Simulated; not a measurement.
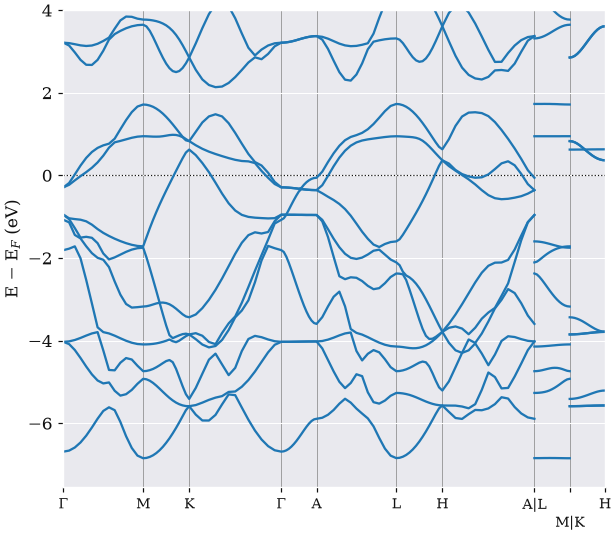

Write a caption that states what the plot shows.

Band structure of CdI2-type MoS$_{2}$, space group P-3m1, 3 atoms in the cell (a = 3.227 Å, c = 6.312 Å (hexagonal axes)). Method: PBEsol, built-in PAW, no spin polarisation, no spin-orbit coupling, 9×9×4 k mesh, 420 eV cutoff, Fermi-Dirac smearing of 0.05 eV. Energies are counted from the Fermi level.

A metal: 3 bands cross the Fermi level along this path. At L the nearest levels lie 1.60 eV below and 0.95 eV above the Fermi level.

Spin-orbit coupling is left out, which matters for Mo. The PAW data sets were made with another functional. The cell is at −3 GPa in this functional. The usual form of MoS2 is the layered 2H or 3R polytype.

Timing: the PBEsol band structure behind this (3 atoms in its input) needed 5.9 s (wall time) on 2 threads of Intel Xeon at 2.5 GHz (Skylake/Cascade Lake), with a peak memory of 0.37 GiB. The host was shared with other jobs. The program was a development build.
